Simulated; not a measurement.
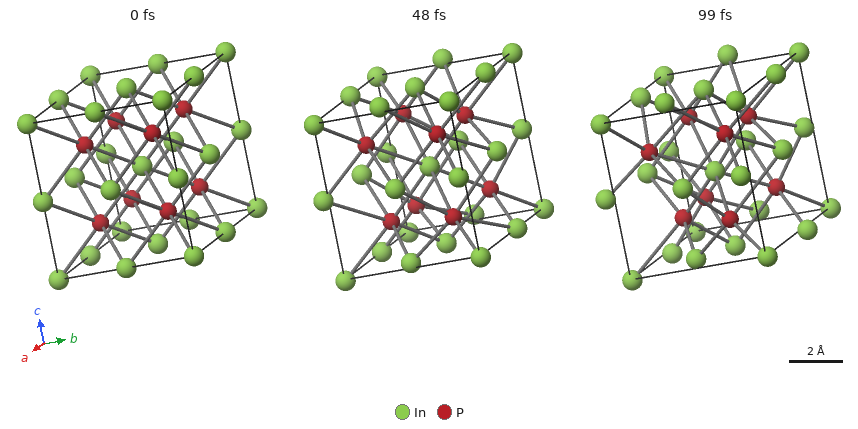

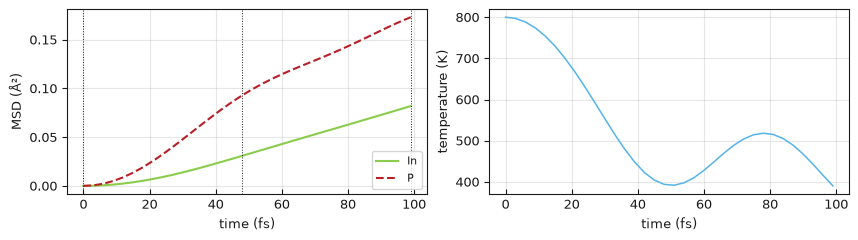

Molecular dynamics of a 16-atom cell of InP (set up in Fm-3m), 99 fs long. Frames and the history of the run. Style: ball-and-stick. Shown: the reduced simulation cell, slightly off an axis. Bonds to atoms that aren't drawn are left out. Lengths and directions refer to the drawn axes.

The calculation used DFT PBEsol, scalar-relativistic, plane waves, PAW. Set-up: plane-wave cutoff 420 eV; k-point mesh 2 × 2 × 2; Fermi-Dirac smearing 0.0689 eV; volume 1.02 times that of the reference crystal; constant energy (NVE); velocities drawn for 800 K; time step 3 fs.

Question: What do the frames and curves show?

Answer: Root-mean-square distances from the starting positions over the second half, with the common drift of all atoms taken out: P 0.37 Å, In 0.24 Å. The run lasts only 99 fs, too short to tell vibration from diffusion. Over the second half the temperature averages 459 K (spread ±45 K). The first frame carries almost no forces, so kinetic energy first flows into potential energy: the temperature drops from 800 to 392 K within 51 fs, and without a thermostat its mean stays below the start. The potential energy in the second half lies on average 41.4 meV per atom above the first frame. The mean pressure there is −5.5 GPa.

Limits of the set-up: the k-point mesh is coarse for a cell with partly filled bands.

Cost: the PBEsol dynamics run behind this (16 atoms in its input) took 2.9 min (wall time) on 4 threads of Arm Neoverse N1, with a peak memory of 1.1 GiB. The command was `dft run input.yaml --threads 4 --pin off --max-ram 5120MiB --backend cpu --events-out ev --progress --plain --runs-dir out`. The host was shared, and the program was a development build.
